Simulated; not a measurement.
The cell of BaTiO3 (Pm-3m). The cell is taken from the end point of a relaxation (final pressure about 5 GPa) with DFT, PAW plane waves, pbe+U.

```yaml
crystal:
  lattice:
    - [3.98485, 0.00000, 0.00000]
    - [0.00000, 3.98485, 0.00000]
    - [0.00000, 0.00000, 3.98485]
  atoms:
    - { symbol: Ba, position: [0.00000, 0.00000, 0.00000] }
    - { symbol: Ti, position: [0.50000, 0.50000, 0.50000] }
    - { symbol: O, position: [0.50000, 0.50000, 0.00000] }
    - { symbol: O, position: [0.00000, 0.50000, 0.50000] }
    - { symbol: O, position: [0.50000, 0.00000, 0.50000] }
```

Bond valence s = exp((R0 − d)/b), R0 fitted to published crystal structures with b = 0.37 Å, summed over all anions within 5 Å; R0 in Å: Ba2+–O 2.279; Ti4+–O 1.801.

### Calculate the bond-valence sums (anions within 5 Å).

```tsv
site	x, y, z	formal valence	bond-valence sum	difference
Ba1	0.000, 0.000, 0.000	+2	2.82	0.82
Ti1	0.500, 0.500, 0.500	+4	3.59	-0.41
O1	0.500, 0.500, 0.000	−2	2.14	0.14
```

The global instability index (root mean square of the differences over all atoms) is 0.42 v.u.: above 0.2, which by the usual rule of thumb marks a strained structure, or a parameter that doesn't suit the bond. Cells relaxed with PBE tend to have slightly long bonds, which would lower such sums; a cell held at other lengths needn't follow.

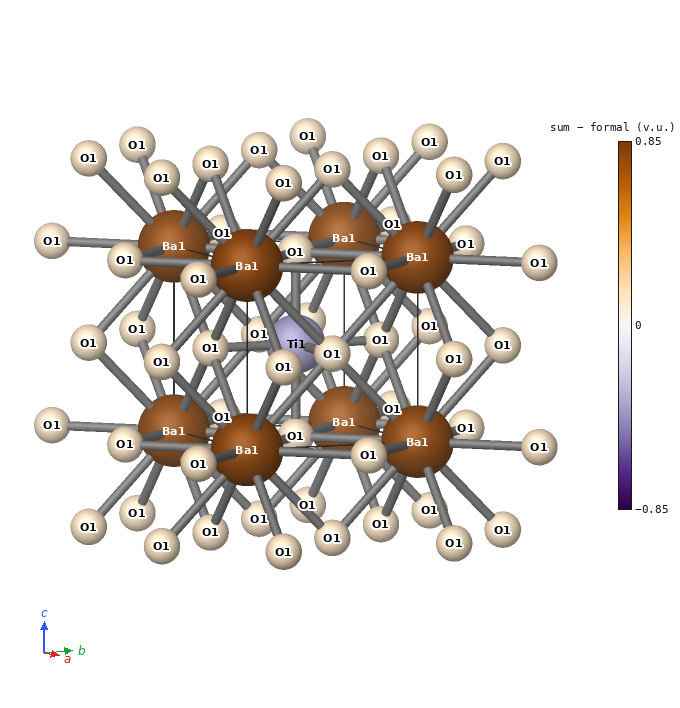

Atoms coloured by sum less the size of the formal valence, view slightly off an axis.

The run behind this (10 atoms in its input) took 2.1 min of wall time on 2 threads of Arm Neoverse N1, with a peak memory of 0.66 GiB. Launch command: `dft run input.yaml --threads 2 --pin off --max-ram 4096MiB --backend cpu --events-out ev --progress --plain --runs-dir out`. The host was shared with other jobs. The program was a development build.
